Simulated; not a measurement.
## AlFe$_{3}$C: 5 runs along one coordinate

System: AlFe$_{3}$C (Pm-3m, 5 atoms in the cell).
Method: Kohn-Sham DFT of a periodic cell, PBE, built-in PAW, spin-polarised.

The 5 runs differ only in the geometry, by an even scaling of the cell at fixed fractional positions. The structure derives from a Materials Project entry.

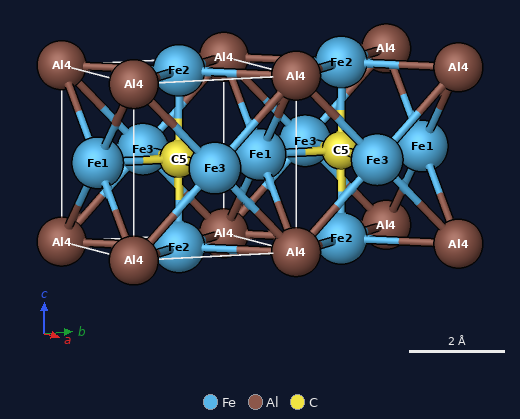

Figure 1. The structure of run 3 (ball-and-stick view of the cell of the calculation, repeated 1 × 2 × 1, seen slightly off an axis; atoms are numbered from 1 in the order of the input).

**Input of run 3**
```yaml
crystal:
  lattice:
    - [3.7643398597, 0.0, 0.0]
    - [0.0, 3.7643398597, 0.0]
    - [0.0, 0.0, 3.7643398597]
  atoms:
    - { symbol: Fe, position: [0.5, 0.0, 0.5], spin: 3.0 }
    - { symbol: Fe, position: [0.5, 0.5, 0.0], spin: 3.0 }
    - { symbol: Fe, position: [0.0, 0.5, 0.5], spin: 3.0 }
    - { symbol: Al, position: [0.0, 0.0, 0.0] }
    - { symbol: C, position: [0.5, 0.5, 0.5] }
hamiltonian:
  xc: pbe
  pseudopotentials: { kind: paw }
magnetization:
  spin_polarized: true
kpoints:
  mp_grid: { grid: [7, 7, 7] }
scf:
  occupations: { method: fermi_dirac, width: 0.05 }
output:
  forces: true
  stress: true
  eigenvalues: true
```

Command:
```bash
dft run input.yaml --threads 2 --pin off --max-ram 5120MiB --backend cpu --events-out ev --progress --plain --runs-dir out
```

Run 2 differs from it as follows:
```diff
-    - [3.7643398597, 0.0, 0.0]
-    - [0.0, 3.7643398597, 0.0]
-    - [0.0, 0.0, 3.7643398597]
+    - [3.7385559007, 0.0, 0.0]
+    - [0.0, 3.7385559007, 0.0]
+    - [0.0, 0.0, 3.7385559007]
```

**Results, with one run withheld**

```tsv
run	volume per atom (Å³)	free energy per atom, from the lowest run given (meV)	pressure (GPa)
1	10.233	5.24	6.86
2	10.451	?	?
3	10.668	0.00	−2.74
4	10.886	6.60	−6.89
5	11.321	35.00	−13.56
```

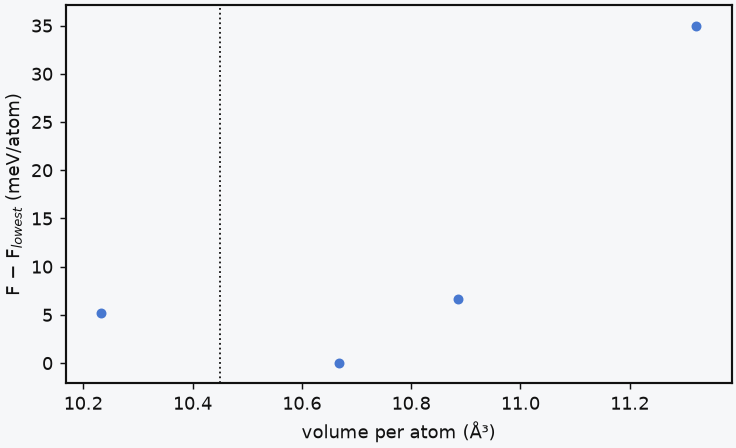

Figure 2. Free energy per atom of the runs given; the dotted line marks run 2.

What should run 2 give?

A quadratic polynomial in V^(−2/3) (the Birch–Murnaghan form), fitted to the 4 runs given, misses them by at most 0.03 meV per atom. With x = V^(−2/3) − 0.20511 Å⁻², it reads F = 2.2511 − 2260.9 x + 3.8069e+05 x² (meV per atom). At run 2 it gives −0.63 meV per atom, and the run itself gives −0.65. The slope of the fit gives a pressure −dF/dV of 1.82 GPa there, and the run prints 1.86 GPa. The fit has its minimum at 10.536 Å³ per atom, where V d²F/dV² gives 223 GPa: the bulk modulus at this level, since symmetry fixes the shape and the positions.

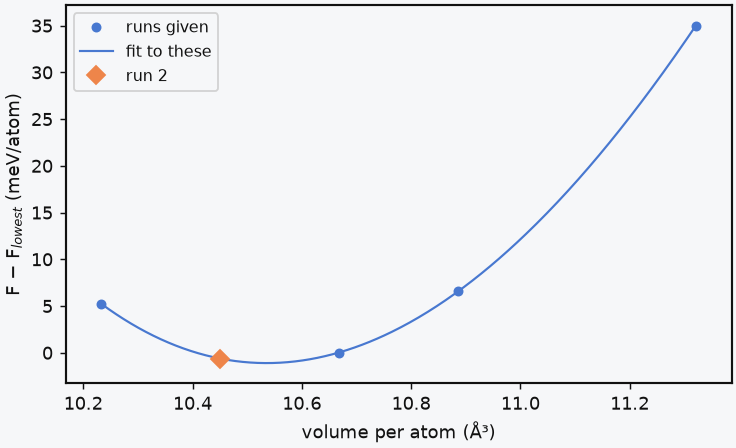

Figure 3. The fit and the withheld run.

**Output, shortened to warnings, some set-up lines, iterations and results (run 2)**
```
Basis set: ecut = 420 eV, 1021 PW (Γ), exchange–correlation on 50×50×50 points (8 copies of the dense FFT grid, shifted against one another)
Symmetry: 48 space group operations
k-points: 20 of 343
Initial density: superposition of atomic densities (chi_scale 0.1, normalization cell, long waves kept (reshape's long-wave potential 0.00 eV rms))
[...]
SCF iter   1: F=—  HF=-14230.429616 eV  |F-HF|=—  |Δ(HF+E_count)|=         —  Δρ=1.50e-1 (↑1.50e-1 ↓7.57e-2)  dr2=7.36e0  dr2_m=5.08e0  M=4.719 μB ∫|m|=5.295 μB  β_m=0.30  …
SCF iter   2: F=—  HF=-14228.172358 eV  |F-HF|=—  |Δ(HF+E_count)|=    2.26e0  Δρ=7.12e-2 (↑7.12e-2 ↓6.33e-2)  dr2=1.74e0  dr2_m=1.95e0  M=4.903 μB ∫|m|=5.520 μB  β_m=0.46  …
SCF iter   3: F=—  HF=-14230.178707 eV  |F-HF|=—  |Δ(HF+E_count)|=    2.01e0  Δρ=6.95e-2 (↑6.69e-2 ↓6.95e-2)  dr2=3.94e-1  dr2_m=2.17e0  M=3.563 μB ∫|m|=4.270 μB  β_m=0.73  …
SCF iter   4: F=—  HF=-14230.927801 eV  |F-HF|=—  |Δ(HF+E_count)|=   7.49e-1  Δρ=3.27e-2 (↑3.27e-2 ↓2.01e-2)  dr2=1.67e-1  dr2_m=2.98e-1  M=3.139 μB ∫|m|=3.803 μB  β_m=0.86  …
SCF iter   5: F=—  HF=-14230.782928 eV  |F-HF|=—  |Δ(HF+E_count)|=         —  Δρ=1.59e-2 (↑1.01e-2 ↓1.59e-2)  dr2=6.98e-2  dr2_m=7.68e-2  M=3.132 μB ∫|m|=3.778 μB  β_m=0.86  …
SCF iter   6: F=—  HF=-14230.772843 eV  |F-HF|=—  |Δ(HF+E_count)|=   1.01e-2  Δρ=1.18e-2 (↑1.18e-2 ↓2.62e-3)  dr2=4.28e-2  dr2_m=1.63e-2  M=3.053 μB ∫|m|=3.661 μB  β_m=0.93  …
SCF iter   7: F=—  HF=-14230.782100 eV  |F-HF|=—  |Δ(HF+E_count)|=   9.26e-3  Δρ=7.47e-3 (↑7.47e-3 ↓5.54e-3)  dr2=5.86e-2  dr2_m=4.91e-4  M=3.090 μB ∫|m|=3.699 μB  β_m=0.74  …
SCF iter   8: F=—  HF=-14230.760785 eV  |F-HF|=—  |Δ(HF+E_count)|=   2.13e-2  Δρ=7.77e-4 (↑7.77e-4 ↓5.82e-4)  dr2=7.61e-4  dr2_m=1.18e-5  M=3.053 μB ∫|m|=3.650 μB  β_m=0.87  …
SCF iter   9: F=—  HF=-14230.760733 eV  |F-HF|=—  |Δ(HF+E_count)|=   5.18e-5  Δρ=2.70e-4 (↑2.70e-4 ↓1.30e-4)  dr2=5.48e-5  dr2_m=3.72e-6  M=3.055 μB ∫|m|=3.651 μB  β_m=0.93  …
SCF iter  10: F=—  HF=-14230.760847 eV  |F-HF|=—  |Δ(HF+E_count)|=   1.14e-4  Δρ=7.96e-5 (↑7.96e-5 ↓4.17e-5)  dr2=6.29e-6  dr2_m=2.54e-7  M=3.055 μB ∫|m|=3.652 μB  β_m=0.92  …
SCF iter  11: F=—  HF=-14230.760845 eV  |F-HF|=—  |Δ(HF+E_count)|=   1.52e-6  Δρ=2.63e-5 (↑2.20e-5 ↓2.63e-5)  dr2=1.01e-6  dr2_m=3.39e-9  M=3.055 μB ∫|m|=3.651 μB  β_m=0.96  …
SCF iter  12: F=—  HF=-14230.760845 eV  |F-HF|=—  |Δ(HF+E_count)|=   6.03e-8  Δρ=6.27e-6 (↑6.27e-6 ↓2.61e-6)  dr2=1.86e-8  dr2_m=5.40e-9  M=3.055 μB ∫|m|=3.651 μB  β_m=0.98  …
SCF iter  13: F=-14230.760845 eV  HF=-14230.760845 eV  |F-HF|=1.99e-8  |Δ(HF+E_count)|=   4.79e-9  Δρ=3.87e-6 (↑3.87e-6 ↓3.06e-6)  dr2=2.14e-8  dr2_m=1.31e-10  M=3.055 μB …
SCF 1 converged in 13 iterations: F = -14230.760845 eV  dr2 = 2.14e-8
SCF converged after 13 iterations
Magnetization: 3.0548 μB (29.0274 up, 25.9726 down)
Absolute magnetization: 3.6516 μB (∫|ρ↑−ρ↓|, with the PAW one-centre terms)
Spin contamination: 0.0498 ħ² per cell (⟨S²⟩ above its minimum at these occupations)
Per-site moments (μB) at R_I (Å): [(1.013236329441288, 0.771077154519375), (1.013236329441287, 0.771077154519375), (1.0132363294412876, 0.771077154519375), (-0.08376196925200345, 1.0904677695573548), (-0.08883910587209375, 0.771077154519375)]
Free energy (F): -14230.760845 eV
Harris-Foulkes:  -14230.760845 eV  (|F-HF|=1.99e-8)
Internal energy: -14230.723469 eV  (E = F + TS)
E sigma→0 (E₀):  -14230.742157 eV
Entropy (-TS):   -0.037377 eV (-7.475 meV/atom)
Fermi energy:    16.274634 eV
--- Per-component energies (eV) ---
  E_band       = -696.539978
  E_kinetic    = 1179.944556
  E_local      = -7889.113849  (includes V_loc(G=0)·N_el)
  E_nonlocal   = 682.975894
  E_hartree    = 3389.400960
  E_xc         = -446.658824
  E_vxc        = -551.050550  (∫ρ·V_xc dr)
  E_paw        = -4659.961300  (= ΣΔE_a)
  E_vpaw       = -898.087559  (= ΣTr[D̂ρ^β])
  E_aug_tail   = 0.002420  (compensation charges beyond the density's cutoff)
  E_ewald      = -6487.313326
  E_smearing   = -0.037377  (= −TS)
  E_closure    = 0.000000  (closes the sum)
  Σ components = -14230.760845   (vs F -14230.760845, Δ=0.00e0)
--- Forces (eV/Å), atoms counted from 1 ---
  atom   1  Fe     0.00000000    -0.00000000     0.00000000
  atom   2  Fe     0.00000000     0.00000000     0.00000000
  atom   3  Fe     0.00000000     0.00000000    -0.00000000
  atom   4  Al    -0.00000000     0.00000000     0.00000000
  atom   5  C      0.00000000     0.00000000     0.00000000
  max |Σ_I F_I| component: 1.85e-28 eV/Å
--- Stress (GPa, compression-positive) ---
        1.858529      -0.000000       0.000000
        0.000000       1.858529       0.000000
        0.000000       0.000000       1.858529
  P = ⅓ Tr σ = 1.8585 GPa (18.585 kbar)
```

Time and hardware: 5 timed runs behind this (PBE single point; inputs of 5 atoms) took 5 to 5.9 s of wall time each (median 5.2 s), on 2 threads of Arm Neoverse V1. The hosts were shared with other jobs. The program was a development build.
